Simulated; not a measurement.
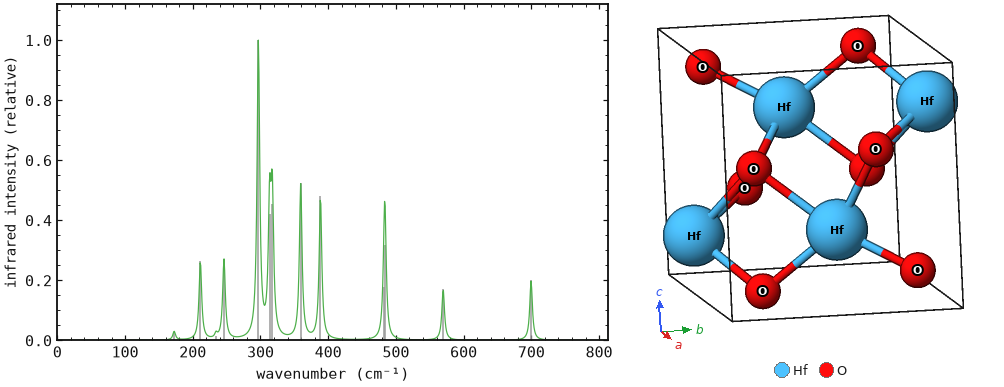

The figure shows the infrared spectrum of the zone-centre phonons for HfO₂, space group P2_1/c (No. 14). Lines are broadened by Lorentzians of 4.6 cm⁻¹ full width; the spectrum is scaled to its strongest line. These are zero-field (TO) frequencies; inactive modes don't show. The conventional cell is drawn beside the plot.

Starting cell:
```
CELL_PARAMETERS angstrom
5.16125 0.00000 -0.01582
0.00000 5.21172 0.00000
-0.88204 0.00000 5.27923
ATOMIC_POSITIONS crystal
Hf 0.27574 0.04289 0.20837
Hf 0.72426 0.54289 0.29163
Hf 0.72426 0.95711 0.79163
Hf 0.27574 0.45711 0.70837
O 0.44917 0.75720 0.47662
O 0.55083 0.25720 0.02338
O 0.55083 0.24280 0.52338
O 0.44917 0.74280 0.97662
O 0.06711 0.32857 0.34850
O 0.93289 0.82857 0.15150
O 0.93289 0.67143 0.65150
O 0.06711 0.17143 0.84850
```

Computed with an electronic-structure code: infrared-active and silent optical phonons at the zone centre of an insulator with atoms at rest in the given cell, intensity summed over the level, zero macroscopic field, imaginary frequencies are negative; PAW. Level: PBE, no spin polarisation.

- wave cutoff: 420 eV
- k mesh: 6×6×6
- occupations: fixed
- pressure: 0 GPa

**Which are the strongest infrared lines?**

The strongest infrared line is at 296.9 cm⁻¹, followed by 359.4 (52 % of it), 388.6 (48 % of it) and 317.4 (45 % of it).

Time and hardware: the PBE phonon run behind this needed 18 min of wall time on 4 threads of Intel Xeon Platinum 8259CL (Skylake/Cascade Lake), with a peak memory of 5.3 GiB. Command: `dft run input.yaml --threads 4 --pin off --max-ram 12288MiB --backend cpu --events-out ev --progress --plain --runs-dir out`. The host was shared, so the time is rough. The program was a development build.
